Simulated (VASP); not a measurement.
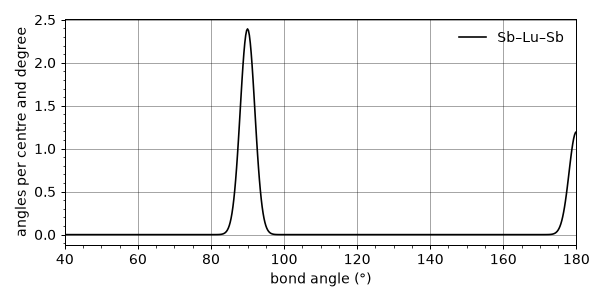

Bond-angle distributions computed from the structure of LuSb; each angle is a Gaussian of σ = 2.0°. Bonds counted: Lu–Sb up to 3.89 Å. Basis of the simulation: a cell listed in the Materials Project, as set up for an electronic-structure calculation.

### Give the groups of angles for each curve.

Sb–Lu–Sb: 90° (12 per centre); 180° (3 per centre)

### What coordination geometry do the angles point to, counting the bonds named above alone?

Lu has 6 Sb neighbours in an octahedral arrangement.

The structure has space group Fm-3m (No. 225); other forms of this composition would give other results.

Run time: the PBE single point behind this (2 atoms in its input) took 68 s (wall time) on one MPI rank of AMD EPYC 7R43 (Zen 3). The command was `mpirun -np 1 vasp_std > vasp.out`. The host was shared with other jobs.
